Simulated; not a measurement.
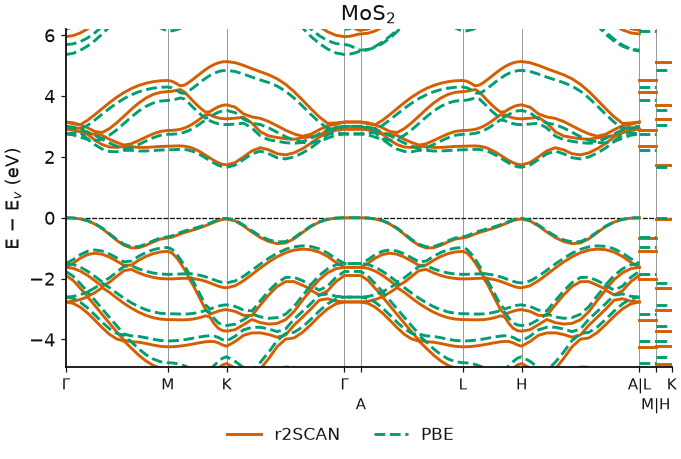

Band structures of MoS$_{2}$, space group P-6m2 (No. 187), 3 atoms in the cell, by two methods on the same cell. Each is counted from its own valence-band top.

Q: What changes from one method to the other?

A: r2SCAN gives a gap of 1.74 eV along the path and PBE gives a gap of 1.66 eV along the path. Over the top 3 filled bands the two differ by 0.10 eV on average.

Settings. r2SCAN: DFT r2SCAN, scalar-relativistic, plane waves, PAW, no spin polarisation, 12×12×2 k mesh, 500 eV cutoff. PBE: DFT PBE, scalar-relativistic, plane waves, PAW, no spin polarisation, 12×12×2 k mesh, 420 eV cutoff, Gaussian smearing of 0.02 eV.

Run times: of two timed runs behind this (inputs of 3 atoms), the shorter took 66 s of wall time and the longer 90 s, on one thread of Intel Xeon at 2.7 GHz. The hosts were shared with other jobs. The program was a development build.
